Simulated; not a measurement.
Run report: C$_{8}$HO, geometry relaxation (part 1 of 3)

The run: geometry relaxation of C$_{8}$HO (slab, 10 atoms in the cell). Method and program: DFT PBE+D3(BJ), scalar-relativistic, plane waves, PAW, no spin polarisation.

The structure derives from a Materials Project entry. The input holds or restrains some coordinates. Forces given for the steps count only the free coordinates. It belongs to a series of runs on one base structure; here: OH put at a bridge C-C site.

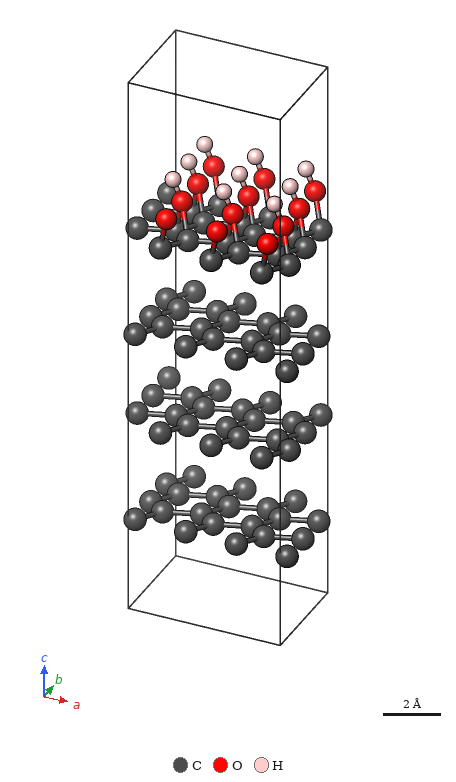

The input geometry (ball-and-stick view of the 3 × 3 repeat of the cell, with the vacuum cut short, seen slightly off an axis). An atom can appear more than once, as a periodic image. Near neighbours in the periodic cell (some may lie outside the picture): C has 3 C at 1.42 Å; C has 3 C at 1.42 Å and 1 O at 1.43 Å; O has 2 C at 1.43 Å and 1 H at 0.97 Å; H has 1 O at 0.97 Å.

**Input file**
```yaml
crystal:
  lattice:
    - [2.4655379958, 0.0, 0.0]
    - [-1.2327689979, 2.1341461202, 0.0]
    - [0.0, 0.0, 30.0785170553]
  atoms:
    - { symbol: C, position: [0.0833101793, 0.1666203587, 0.2825937191] }
    - { symbol: C, position: [0.4166898206, 0.8333796413, 0.2825937191] }
    - { symbol: C, position: [0.5833101794, 0.1666203587, 0.3956156874] }
    - { symbol: C, position: [0.9166898206, 0.8333796413, 0.3956156874] }
    - { symbol: C, position: [0.0833101793, 0.1666203587, 0.5086349113] }
    - { symbol: C, position: [0.4166898206, 0.8333796413, 0.5086349113] }
    - { symbol: C, position: [0.5833101794, 0.1666203587, 0.6216568796] }
    - { symbol: C, position: [0.9166898206, 0.8333796413, 0.6216568796] }
    - { symbol: O, position: [0.75, 1.0, 0.6628823163] }
    - { symbol: H, position: [0.6289768978, 0.8155476145, 0.6921390778] }
basis:
  ecutwfc: 420
kpoints:
  mp_grid: { grid: [12, 12, 1] }
hamiltonian:
  xc: pbe
  dispersion: d3bj
scf:
  occupations: { method: gaussian, width: 0.1 }
output:
  forces: true
  eigenvalues: true
  write_density: true
  write_potential: true
  elf: true
  volumetric_format: npy
relax:
  adjacent_minimum: "off"
  f_tol: 0.03
  max_steps: 70
  constraints: [{ sites: [0, 1, 2, 3] }]
efield:
  axis: 3
  dipole_correction: true
  ramp_width: 0.04
```

Launched with:
```bash
dft run input.yaml --threads 2 --pin off --max-ram 5120MiB --backend cpu --events-out ev --progress --plain --runs-dir out
```

**The program's output**
```
Engine: dft, x86_64-unknown-linux-gnu
Pseudopotentials: kind: paw
Pseudopotential: C, paw, valence charge 4, recommended cutoff 420 eV (normal), C.paw
Pseudopotential: O, paw, valence charge 6, recommended cutoff 420 eV (normal), O.paw
Pseudopotential: H, paw, valence charge 1, recommended cutoff 420 eV (normal), H.paw
Functional definition: PBE
  parameter kappa = 0.804
  parameter beta = 0.06672455060314922
  exchange = pbe_x(kappa = kappa, mu = beta*pi^2/3)
  correlation = pbe_c(beta = beta)
Crystal: 10 atoms, lattice volume = 158.268 Å³
Basis set: ecut = 420 eV, 2979 PW (Γ), exchange–correlation on 36×36×432 points (8 copies of the dense FFT grid, shifted against one another)
Bands: 30, of which v1, the nominal top of the filled ones, is band 20 counted from 1 (19 counted from 0)
Symmetry: 1 space group operations
Space group: P1 (ITA 1), of the structure as read, at distance tolerance 5.4e-5 Å
k-points: 74 of 144 (time reversal used)
Non-local potential: C, projectors of the file, l = 0: 2, l = 1: 2, l = 2: 1
Non-local potential: O, projectors of the file, l = 0: 2, l = 1: 2, l = 2: 1
Non-local potential: H, projectors of the file, l = 0: 2, l = 1: 1
PAW form: soft (Blöchl's): semilocal exchange-correlation on the pseudo side does not see the compensation charge
PAW one-centre angular grid: C, 110 points (default); XC on 64 Gauss nodes
PAW one-centre angular grid: O, 110 points (default); XC on 64 Gauss nodes
PAW one-centre angular grid: H, 110 points (default); XC on 64 Gauss nodes
Initial density: superposition of atomic densities (neutral atoms: chi_scale 0, normalization atom), corrected by the library's trained network
Initial wavefunctions: pseudopotential atomic-orbital guess
Functional: x = pbe(κ = 0.804, μ = 0.2195149727645171), c = pbe(β = 0.06672455060314922)
SCF iter   1: F=—  HF=-2585.588538 eV  |F-HF|=—  |Δ(HF+E_count)|=         —  Δρ=1.11e-2  dr2=9.00e-1  ethr=1.77e-3  p=0.029 e·Å  D=3.28e-2 V/Å  ΔV_dip=-0.99 eV  dr2_dipole=9.58e-2  V_vac-E_F(+/−)=2.55/3.53 eV  ⟨swp⟩=8.1  Hψ=12447  notcnv=0  defer=76
efield: sawtooth ramp at fractional position 0.9674 (placed from the atoms, in the widest stretch of the axis that holds none; the zero of the levels goes with the place), width 0.0400; the density the first Hamiltonian is built on has a dipole p = 0.029 e·Å; the dipole correction subtracts the counter field D = 3.28e-2 V/Å, which shifts the + side's vacuum level by -0.99 eV against the − side's; the planar-averaged density in the ramp window peaks in size at 1.4e-5 e/Å³
preconditioner: auto → LDOS  [metal: Δε(μ)=0.055 eV  Ē_g=15.395 eV  σ=0.100 eV  W_gap=0.30  n_scr=20 (ndim 8)  ℏωp=18.0 eV  f_vac=0.489  D(μ)=0.86/eV (n_scr^D=8)  β→1.0]
SCF iter   2: F=—  HF=-2585.492851 eV  |F-HF|=—  |Δ(HF+E_count)|=   9.57e-2  Δρ=2.59e-3  dr2=1.09e-1  ethr=1.77e-3  p=-0.009 e·Å  D=-9.80e-3 V/Å  ΔV_dip=0.29 eV  dr2_dipole=7.75e-2  V_vac-E_F(+/−)=4.33/4.04 eV  ⟨swp⟩=2.8  Hψ=3397  notcnv=0  defer=274
SCF iter   3: F=—  HF=-2585.488026 eV  |F-HF|=—  |Δ(HF+E_count)|=   4.82e-3  Δρ=9.98e-4  dr2=2.35e-3  ethr=2.79e-4  p=0.016 e·Å  D=1.80e-2 V/Å  ΔV_dip=-0.54 eV  dr2_dipole=1.62e-4  V_vac-E_F(+/−)=3.70/4.24 eV  ⟨swp⟩=2.2  Hψ=2830  notcnv=0  defer=273
SCF iter   4: F=—  HF=-2585.488039 eV  |F-HF|=—  |Δ(HF+E_count)|=   1.21e-5  Δρ=3.65e-4  dr2=4.91e-4  ethr=6.03e-6  p=0.019 e·Å  D=2.20e-2 V/Å  ΔV_dip=-0.66 eV  dr2_dipole=1.06e-5  V_vac-E_F(+/−)=3.61/4.27 eV  ⟨swp⟩=2.0  Hψ=3713  notcnv=0  defer=269
SCF iter   5: F=—  HF=-2585.488065 eV  |F-HF|=—  |Δ(HF+E_count)|=   2.60e-5  Δρ=1.92e-4  dr2=2.39e-4  ethr=1.26e-6  p=0.018 e·Å  D=2.11e-2 V/Å  ΔV_dip=-0.63 eV  dr2_dipole=6.11e-6  V_vac-E_F(+/−)=3.60/4.23 eV  ⟨swp⟩=2.6  Hψ=3474  notcnv=0  defer=269
SCF iter   6: F=-2585.488015 eV  HF=-2585.488018 eV  |F-HF|=3.00e-6  |Δ(HF+E_count)|=   4.65e-5  Δρ=6.01e-5  dr2=1.10e-5  ethr=5.77e-8  p=0.019 e·Å  D=2.20e-2 V/Å  ΔV_dip=-0.66 eV  dr2_dipole=5.55e-8  V_vac-E_F(+/−)=3.59/4.26 eV  ⟨swp⟩=24.7  Hψ=24448  notcnv=0
SCF 1 converged in 6 iterations: F = -2585.488015 eV  dr2 = 1.10e-5
  greatest PAW one-centre occupation: 0.876 electrons in one spin orbital (limit 2), on the O atom at site 8 (counted from 0), in its partial waves of l = 0
relax step   1: F+E_penalty+E_count = -2585.48801510 eV  Δ(F+E_penalty+E_count) = +0.000e0 eV  max|allowed force component| = 7.097e0 eV/Å  Δτ_max = 0.0000 Å  (6 SCF iters, dr2 threshold 2.25e-5 eV, accepted)
Initial density: handed on by an earlier stage of this run
Initial wavefunctions: those handed on with the density
SCF iter   1: F=—  HF=-2586.753067 eV  |F-HF|=—  |Δ(HF+E_count)|=         —  Δρ=3.16e-2  dr2=1.85e0  ethr=3.10e-3  p=0.019 e·Å  D=2.20e-2 V/Å  ΔV_dip=-0.66 eV  dr2_dipole=2.64e-1  V_vac-E_F(+/−)=4.27/4.93 eV  ⟨swp⟩=4.9  Hψ=9105  notcnv=0  defer=217
efield: sawtooth ramp at fractional position 0.9674 (handed on by an earlier solve), width 0.0400; the density the first Hamiltonian is built on has a dipole p = 0.019 e·Å; the dipole correction subtracts the counter field D = 2.20e-2 V/Å, which shifts the + side's vacuum level by -0.66 eV against the − side's; the planar-averaged density in the ramp window peaks in size at 2.5e-6 e/Å³
preconditioner: auto → LDOS  [metal: Δε(μ)=0.089 eV  Ē_g=15.772 eV  σ=0.100 eV  W_gap=0.44  n_scr=20 (ndim 8)  ℏωp=18.3 eV  f_vac=0.487  D(μ)=0.66/eV (n_scr^D=8)  β→1.0]
SCF iter   2: F=—  HF=-2590.272464 eV  |F-HF|=—  |Δ(HF+E_count)|=    3.52e0  Δρ=4.44e-2  dr2=1.33e2  ethr=3.10e-3  p=-0.151 e·Å  D=-1.72e-1 V/Å  ΔV_dip=5.19 eV  dr2_dipole=9.06e1  V_vac-E_F(+/−)=5.40/0.21 eV  ⟨swp⟩=4.3  Hψ=4948  notcnv=0  defer=286  recentre
SCF iter   3: F=—  HF=-2586.714377 eV  |F-HF|=—  |Δ(HF+E_count)|=    3.56e0  Δρ=2.46e-2  dr2=5.59e0  ethr=3.10e-3  p=0.070 e·Å  D=8.06e-2 V/Å  ΔV_dip=-2.42 eV  dr2_dipole=2.96e0  V_vac-E_F(+/−)=3.13/5.56 eV  ⟨swp⟩=3.2  Hψ=4741  notcnv=0  defer=313
SCF iter   4: F=—  HF=-2586.475705 eV  |F-HF|=—  |Δ(HF+E_count)|=   2.39e-1  Δρ=1.59e-2  dr2=9.06e-1  ethr=3.10e-3  p=0.042 e·Å  D=4.79e-2 V/Å  ΔV_dip=-1.44 eV  dr2_dipole=3.46e-1  V_vac-E_F(+/−)=3.39/4.84 eV  ⟨swp⟩=2.3  Hψ=3088  notcnv=0  defer=286
SCF iter   5: F=—  HF=-2586.423795 eV  |F-HF|=—  |Δ(HF+E_count)|=   5.19e-2  Δρ=3.72e-3  dr2=1.61e-1  ethr=2.32e-3  p=-0.006 e·Å  D=-6.67e-3 V/Å  ΔV_dip=0.20 eV  dr2_dipole=6.03e-3  V_vac-E_F(+/−)=3.43/3.22 eV  ⟨swp⟩=2.2  Hψ=3083  notcnv=0  defer=316
SCF iter   6: F=—  HF=-2586.408016 eV  |F-HF|=—  |Δ(HF+E_count)|=   1.58e-2  Δρ=1.87e-3  dr2=1.00e-1  ethr=4.14e-4  p=-0.004 e·Å  D=-4.23e-3 V/Å  ΔV_dip=0.13 eV  dr2_dipole=5.05e-2  V_vac-E_F(+/−)=3.52/3.39 eV  ⟨swp⟩=1.7  Hψ=2850  notcnv=0  defer=344
SCF iter   7: F=—  HF=-2586.400750 eV  |F-HF|=—  |Δ(HF+E_count)|=   7.27e-3  Δρ=1.13e-3  dr2=6.95e-2  ethr=2.57e-4  p=-0.001 e·Å  D=-8.57e-4 V/Å  ΔV_dip=0.03 eV  dr2_dipole=4.56e-2  V_vac-E_F(+/−)=3.45/3.42 eV  ⟨swp⟩=1.4  Hψ=2138  notcnv=0  defer=346
SCF iter   8: F=—  HF=-2586.396249 eV  |F-HF|=—  |Δ(HF+E_count)|=   4.50e-3  Δρ=8.93e-4  dr2=4.89e-2  ethr=1.78e-4  p=0.006 e·Å  D=6.62e-3 V/Å  ΔV_dip=-0.20 eV  dr2_dipole=3.35e-2  V_vac-E_F(+/−)=3.45/3.65 eV  ⟨swp⟩=1.4  Hψ=2667  notcnv=0  defer=335
SCF iter   9: F=—  HF=-2586.392907 eV  |F-HF|=—  |Δ(HF+E_count)|=   3.34e-3  Δρ=6.84e-4  dr2=2.88e-2  ethr=1.25e-4  p=0.011 e·Å  D=1.22e-2 V/Å  ΔV_dip=-0.37 eV  dr2_dipole=2.09e-2  V_vac-E_F(+/−)=3.43/3.80 eV  ⟨swp⟩=1.0  Hψ=1945  notcnv=0  defer=335
SCF iter  10: F=—  HF=-2586.392660 eV  |F-HF|=—  |Δ(HF+E_count)|=   2.47e-4  Δρ=8.46e-4  dr2=2.23e-2  ethr=7.39e-5  p=0.033 e·Å  D=3.72e-2 V/Å  ΔV_dip=-1.12 eV  dr2_dipole=1.22e-2  V_vac-E_F(+/−)=3.36/4.48 eV  ⟨swp⟩=2.3  Hψ=2570  notcnv=0  defer=333
SCF iter  11: F=—  HF=-2586.390434 eV  |F-HF|=—  |Δ(HF+E_count)|=   2.23e-3  Δρ=3.91e-4  dr2=7.12e-3  ethr=5.73e-5  p=0.029 e·Å  D=3.33e-2 V/Å  ΔV_dip=-1.00 eV  dr2_dipole=4.62e-3  V_vac-E_F(+/−)=3.36/4.36 eV  ⟨swp⟩=1.1  Hψ=2590  notcnv=0  defer=328
SCF iter  12: F=—  HF=-2586.389901 eV  |F-HF|=—  |Δ(HF+E_count)|=   5.33e-4  Δρ=1.09e-4  dr2=1.82e-4  ethr=1.83e-5  p=0.026 e·Å  D=2.92e-2 V/Å  ΔV_dip=-0.88 eV  dr2_dipole=7.09e-5  V_vac-E_F(+/−)=3.38/4.25 eV  ⟨swp⟩=1.3  Hψ=1973  notcnv=0  defer=323
SCF iter  13: F=—  HF=-2586.389885 eV  |F-HF|=—  |Δ(HF+E_count)|=   1.60e-5  Δρ=1.05e-4  dr2=1.10e-4  ethr=4.67e-7  p=0.026 e·Å  D=2.93e-2 V/Å  ΔV_dip=-0.88 eV  dr2_dipole=6.27e-5  V_vac-E_F(+/−)=3.38/4.26 eV  ⟨swp⟩=2.0  Hψ=2890  notcnv=0  defer=322
SCF iter  14: F=—  HF=-2586.389885 eV  |F-HF|=—  |Δ(HF+E_count)|=   2.90e-7  Δρ=5.88e-5  dr2=1.21e-4  ethr=2.82e-7  p=0.026 e·Å  D=2.93e-2 V/Å  ΔV_dip=-0.88 eV  dr2_dipole=6.97e-5  V_vac-E_F(+/−)=3.38/4.26 eV  ⟨swp⟩=1.3  Hψ=2085  notcnv=0  defer=322
SCF iter  15: F=-2586.389849 eV  HF=-2586.389878 eV  |F-HF|=2.93e-5  |Δ(HF+E_count)|=   7.05e-6  Δρ=1.97e-5  dr2=1.85e-5  ethr=2.56e-7  p=0.025 e·Å  D=2.87e-2 V/Å  ΔV_dip=-0.86 eV  dr2_dipole=1.13e-5  V_vac-E_F(+/−)=3.38/4.25 eV  ⟨swp⟩=22.2  Hψ=21737  notcnv=0
SCF 2 converged in 15 iterations: F = -2586.389849 eV  dr2 = 1.85e-5
  greatest PAW one-centre occupation: 0.874 electrons in one spin orbital (limit 2), on the O atom at site 8 (counted from 0), in its partial waves of l = 0
relax step   2: F+E_penalty+E_count = -2586.38984863 eV  Δ(F+E_penalty+E_count) = -9.018e-1 eV  max|allowed force component| = 5.810e0 eV/Å  Δτ_max = 0.1872 Å  (15 SCF iters, dr2 threshold 1.00e-4 eV, accepted)
[... from here on the SCF iterations and repeated set-up lines of each step are left out, up to the last step ...]
SCF 3 converged in 10 iterations: F = -2587.255857 eV  dr2 = 6.78e-6
relax step   3: F+E_penalty+E_count = -2587.25585692 eV  Δ(F+E_penalty+E_count) = -8.660e-1 eV  max|allowed force component| = 4.321e0 eV/Å  Δτ_max = 0.1986 Å  (10 SCF iters, dr2 threshold 1.00e-4 eV, accepted)
SCF 4 converged in 11 iterations: F = -2588.103284 eV  dr2 = 2.01e-6
relax step   4: F+E_penalty+E_count = -2588.10328364 eV  Δ(F+E_penalty+E_count) = -8.474e-1 eV  max|allowed force component| = 3.302e0 eV/Å  Δτ_max = 0.1973 Å  (11 SCF iters, dr2 threshold 1.00e-4 eV, accepted)
SCF 5 converged in 11 iterations: F = -2588.605351 eV  dr2 = 5.51e-6
relax step   5: F+E_penalty+E_count = -2588.60535069 eV  Δ(F+E_penalty+E_count) = -5.021e-1 eV  max|allowed force component| = 2.737e0 eV/Å  Δτ_max = 0.2000 Å  (11 SCF iters, dr2 threshold 1.00e-4 eV, accepted)
SCF 6 converged in 7 iterations: F = -2588.881921 eV  dr2 = 4.18e-6
relax step   6: F+E_penalty+E_count = -2588.88192107 eV  Δ(F+E_penalty+E_count) = -2.766e-1 eV  max|allowed force component| = 1.607e0 eV/Å  Δτ_max = 0.1949 Å  (7 SCF iters, dr2 threshold 1.00e-4 eV, accepted)
SCF 7 converged in 9 iterations: F = -2589.045872 eV  dr2 = 1.22e-5
relax step   7: F+E_penalty+E_count = -2589.04587230 eV  Δ(F+E_penalty+E_count) = -1.640e-1 eV  max|allowed force component| = 7.153e-1 eV/Å  Δτ_max = 0.2000 Å  (9 SCF iters, dr2 threshold 1.00e-4 eV, accepted)
SCF 8 converged in 9 iterations: F = -2589.157901 eV  dr2 = 5.66e-5
relax step   8: F+E_penalty+E_count = -2589.15790086 eV  Δ(F+E_penalty+E_count) = -1.120e-1 eV  max|allowed force component| = 2.210e-1 eV/Å  Δτ_max = 0.1938 Å  (9 SCF iters, dr2 threshold 1.00e-4 eV, accepted)
SCF 9 converged in 9 iterations: F = -2589.192965 eV  dr2 = 4.85e-8
relax step   9: F+E_penalty+E_count = -2589.19296514 eV  Δ(F+E_penalty+E_count) = -3.506e-2 eV  max|allowed force component| = 2.263e-1 eV/Å  Δτ_max = 0.2000 Å  (9 SCF iters, dr2 threshold 4.66e-6 eV, accepted)
SCF 10 converged in 9 iterations: F = -2589.209119 eV  dr2 = 2.77e-8
relax step  10: F+E_penalty+E_count = -2589.20911857 eV  Δ(F+E_penalty+E_count) = -1.615e-2 eV  max|allowed force component| = 1.466e-1 eV/Å  Δτ_max = 0.1013 Å  (9 SCF iters, dr2 threshold 4.89e-6 eV, accepted)
SCF 11 converged in 8 iterations: F = -2589.223646 eV  dr2 = 2.44e-8
relax step  11: F+E_penalty+E_count = -2589.22364641 eV  Δ(F+E_penalty+E_count) = -1.453e-2 eV  max|allowed force component| = 1.925e-1 eV/Å  Δτ_max = 0.1942 Å  (8 SCF iters, dr2 threshold 9.02e-6 eV, accepted)
SCF 12 converged in 6 iterations: F = -2589.230078 eV  dr2 = 2.44e-6
relax step  12: F+E_penalty+E_count = -2589.23007816 eV  Δ(F+E_penalty+E_count) = -6.432e-3 eV  max|allowed force component| = 2.001e-1 eV/Å  Δτ_max = 0.1575 Å  (6 SCF iters, dr2 threshold 1.56e-5 eV, accepted)
SCF 13 converged in 6 iterations: F = -2589.234816 eV  dr2 = 4.17e-6
```

The PBE+D3(BJ) relaxation behind this (10 atoms in its input) took 2.3 min of wall time on 2 threads of AMD EPYC 9R45 (Zen 5), with a peak memory of 0.66 GiB. The host was shared, so the time is rough. The program was a development build.
